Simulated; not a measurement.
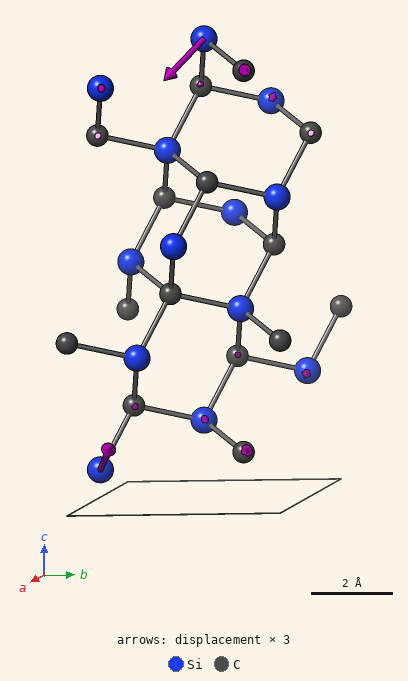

A relaxation of a slab of composition Si$_{12}$C$_{11}$ (cut from the F-43m phase). The starting structure is drawn; purple arrows show the displacements, magnified 3 times.

A ball-and-stick model of the cell of the calculation, outlined in the plane, without the vacuum (origin shifted), seen slightly off an axis.

Case: (2 1 0) slab, atoms relaxed. The slab is the (2 1 0) face of SiC.

The calculation used DFT r2SCAN, scalar-relativistic, plane waves, PAW. Settings: plane-wave cutoff 500 eV; k-point mesh 7 × 6 × 1; occupations gaussian; smearing width 0.05 eV; no spin polarisation; dipole correction; atoms relaxed in a fixed cell; force threshold 0.02 eV/Å; at most 60 steps.

What did the optimiser do to the structure, and how much energy did it gain?

Answer. After 6 geometry steps the energy has fallen by 2.184 eV per cell of the calculation. The largest force component goes from 2.3 to 0.0095 eV/Å. The largest moves relative to the structure's centre, 0.53 Å, are those of Si atoms. By element the largest moves are Si 0.53 Å, C 0.13 Å. The lattice vectors keep their values. Near-neighbour distances that change, for instance: Si–Si 3.080 → 2.549 Å, Si–Si 3.080 → 2.688 Å, Si–Si 3.080 → 2.773 Å, C–Si 1.886 → 1.778 Å. Bond angles that change, for instance: Si–C–Si 109.5° → 125.9°, Si–C–Si 109.5° → 93.6°, Si–C–Si 109.5° → 94.7°.

The r2SCAN relaxation behind this (23 atoms in its input) took 6.4 min on 2 threads of Intel Xeon 6975P-C (Granite Rapids), with a peak memory of 2.1 GiB. Launch command: `dft run input.yaml --threads 2 --pin off --max-ram 5120MiB --backend cpu --events-out ev --progress --plain --runs-dir out`. The host was shared with other jobs. The program was a development build.
